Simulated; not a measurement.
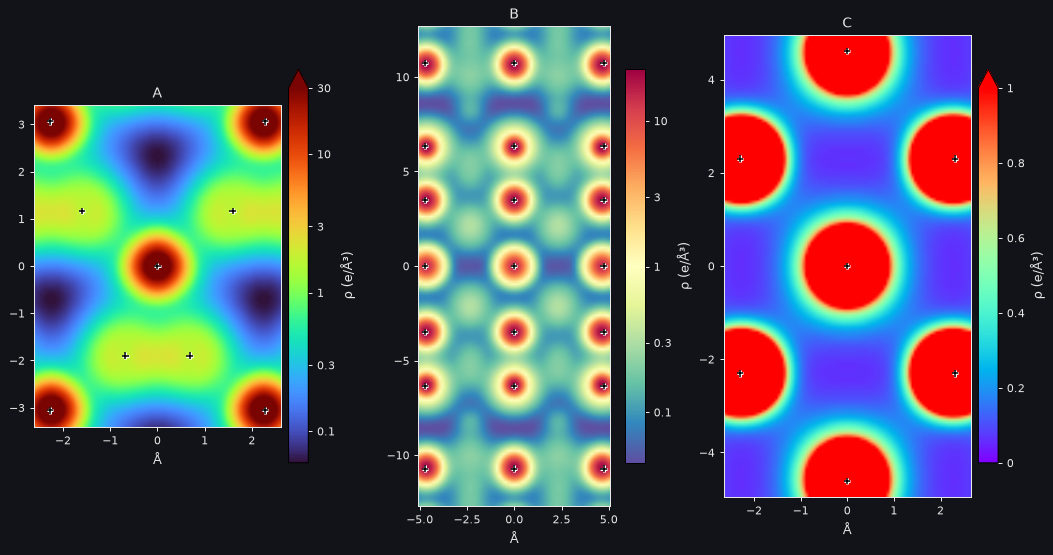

The valence charge density (pseudo) of 3 systems, each on a plane through atoms (crosses mark nuclei in the plane).

These are results of an electronic-structure code, Kohn-Sham DFT of a periodic cell, PBEsol, built-in PAW, not measurements.

System 1: EuAg$_{4}$Sb$_{2}$, the (010) plane of the conventional cell. Space group R-3m; computed pressure about −3 GPa in this cell; no Hubbard U on the f states and no spin–orbit coupling; spin-polarised.

```
Eu Sb Ag
1.0
     4.72390    0.00000    0.00000
    -2.36195    4.09102    0.00000
     0.00000    0.00000   24.68900
Eu Sb Ag
3 6 12
Direct
  0.00000 0.00000 0.00000
  0.66667 0.33333 0.33333
  0.33333 0.66667 0.66667
  0.66667 0.33333 0.07699
  0.33333 0.66667 0.41033
  0.00000 0.00000 0.74366
  0.00000 0.00000 0.25634
  0.66667 0.33333 0.58967
  0.33333 0.66667 0.92301
  0.33333 0.66667 0.23256
  0.00000 0.00000 0.56589
  0.66667 0.33333 0.89922
  0.33333 0.66667 0.10078
  0.00000 0.00000 0.43411
  0.66667 0.33333 0.76744
  0.66667 0.33333 0.19137
  0.33333 0.66667 0.52471
  0.00000 0.00000 0.85804
  0.00000 0.00000 0.14196
  0.66667 0.33333 0.47529
  0.33333 0.66667 0.80863
```

System 2: GdBi, the (001) plane of the conventional cell. Space group I4/mmm; a cell that goes back to a database of computed crystals (as listed there, or changed since), not necessarily the ambient phase; computed pressure about −4 GPa in this cell; spin-polarised.

```yaml
crystal:
  lattice:
    - [3.25803, -3.25803, 0.00000]
    - [3.25803, 3.25803, 0.00000]
    - [0.00000, 0.00000, 6.38830]
  atoms:
    - { symbol: Bi, position: [0.50000, 0.50000, 0.00000] }
    - { symbol: Bi, position: [0.00000, 0.00000, 0.50000] }
    - { symbol: Gd, position: [0.00000, 0.00000, 0.00000] }
    - { symbol: Gd, position: [0.50000, 0.50000, 0.50000] }
```

System 3: LaNiC$_{2}$, the (100) plane of the conventional cell. Space group Amm2; a cell that goes back to a database of computed crystals (as listed there, or changed since), not necessarily the ambient phase; computed pressure about −4 GPa in this cell; the program warned that a starting moment wasn't kept; spin-polarised, but the moments vanished.

```
CELL_PARAMETERS angstrom
3.99680 0.00000 0.00000
0.00000 4.53881 0.00000
0.00000 0.00000 6.11947
ATOMIC_POSITIONS crystal
La 0.00000 0.00000 0.00054
La 0.00000 0.50000 0.50054
Ni 0.50000 0.50000 0.11158
Ni 0.50000 0.00000 0.61158
C 0.50000 0.85036 0.30144
C 0.50000 0.35036 0.80144
C 0.50000 0.14964 0.30144
C 0.50000 0.64964 0.80144
```

> Which map belongs to which system?

Panel A is system 3, LaNiC$_{2}$: the plane holds Ni and C. C–C (1.36 Å): ρ at the midpoint is about 2.2 e/Å³. Panel B is system 1, EuAg$_{4}$Sb$_{2}$: the plane holds Eu, Sb and Ag. Panel C is system 2, GdBi: the plane holds Bi and Gd. Gd–Bi (3.26 Å): ρ at the midpoint is about 0.19 e/Å³.

Wall-clock times: PBEsol band structure (2 atoms), 9.9 s on 2 threads; PBEsol single point (2 runs, 4 to 7 atoms), 23 to 41 s each on 2 to 4 threads. They ran on Arm Neoverse V2. Launch command of the longest: `dft run input.yaml --threads 4 --pin off --max-ram 11264MiB --backend cpu --events-out ev --progress --plain --runs-dir out`. This isn't a like-for-like benchmark. The hosts were shared, so the times are rough. The program was a development build.
